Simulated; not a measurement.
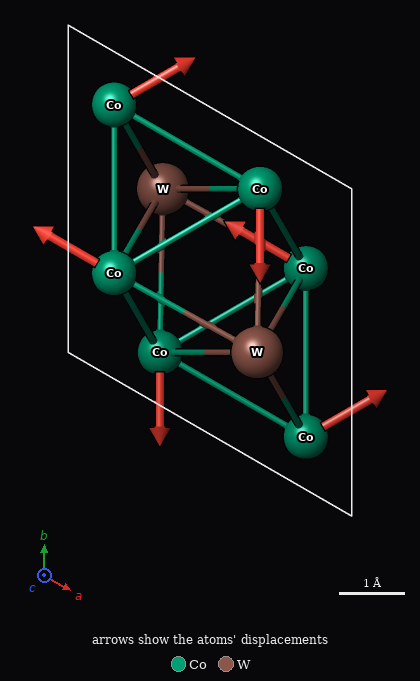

Normal modes of solid Co₃W, space group P6₃/mmc (No. 194), at the zone centre. The optical levels lie at 111 (×2), 118, 186, 199 (×2), 199, 217 (×2), 218 (×2), 268, 272 (×2), 280 (×2), 280 (×2), 297, 302, 308 cm⁻¹. One mode is drawn. Displacements are drawn as red arrows; their common scale and sign are arbitrary. Style: ball-and-stick. Shown: the cell of the calculation, along the c axis.

The calculation used DFT PBEsol, scalar-relativistic, plane waves, PAW. Settings: plane-wave cutoff 420 eV; k-point mesh 12 × 12 × 10; occupations gaussian; smearing width 0.2 eV; collinear spin.

The frequencies depend somewhat on the k-mesh and the smearing.

Which of these frequencies is the drawn mode's?

Answer. The level at 268 cm⁻¹. This is the B₁u mode, optical level 8 of 14, counted from below, silent by symmetry (neither infrared- nor Raman-active). The W atoms stay at rest; atoms of one kind move against one another, with no net shift of their sublattice.

Cost: the PBEsol phonon run behind this took 17 min of wall time on 4 threads of Intel Xeon Platinum 8488C (Sapphire Rapids), with a peak memory of 7.6 GiB. The host was shared with other jobs. The program was a development build.
